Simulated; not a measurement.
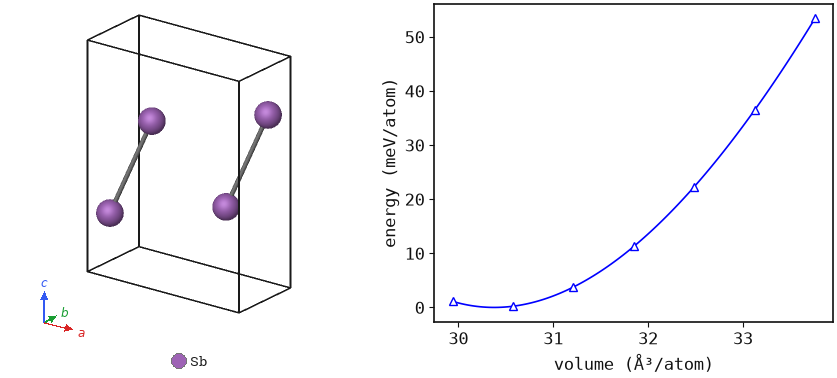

The figure shows the energy against volume for Sb, space group P2_1/m (No. 11). The conventional cell is drawn beside the plot.

Structure:
```cif
data_structure
_symmetry_space_group_name_H-M 'P 1'
_symmetry_Int_Tables_number 1
_cell_length_a 4.5277
_cell_length_b 4.4211
_cell_length_c 6.4999
_cell_angle_alpha 90.000
_cell_angle_beta 101.722
_cell_angle_gamma 90.000
_cell_volume 127.40
loop_
_atom_site_label
_atom_site_type_symbol
_atom_site_fract_x
_atom_site_fract_y
_atom_site_fract_z
_atom_site_occupancy
Sb1 Sb 0.33993 0.25000 0.68367 1
Sb2 Sb 0.93664 0.75000 0.76276 1
Sb3 Sb 0.06336 0.25000 0.23724 1
Sb4 Sb 0.66007 0.75000 0.31633 1
```

Computed with an electronic-structure code: all-electron LAPW DFT, no spin polarisation; energies at scaled volumes of the given cell, shape and fractions fixed, counted from the fit's minimum, third-order Birch-Murnaghan fit. Level: PBEsol.

```
         setting                                   value
          k mesh                                   6×6×4
     occupations                             Fermi–Dirac
  smearing width                                 0.05 eV
      potentials  all electron LAPW, scalar relativistic
program settings               basis error eV/atom 0.001
```

From this curve and the settings, what does the calculation give for the pressure at the same points?

The pressure falls from 0.83 GPa at volume 29.94 Å³/atom to −4.59 GPa at 33.76 Å³/atom, and changes sign near 30.39 Å³/atom.

```
volume (Å³/atom)  pressure (GPa)
           29.94            0.83
           30.58           -0.35
           31.21           -1.41
           31.85           -2.35
           32.49           -3.18
           33.12           -3.92
           33.76           -4.59
```

Caveats: the atomic fractions, and in a volume scan the shape, are frozen while scaling, which makes layered, chain and framework solids too stiff.

The PBEsol equation of state behind this (4 atoms in its input) took 3.1 min of wall time on 2 threads of Arm Neoverse V2. The host was shared with other jobs. The program was a development build.
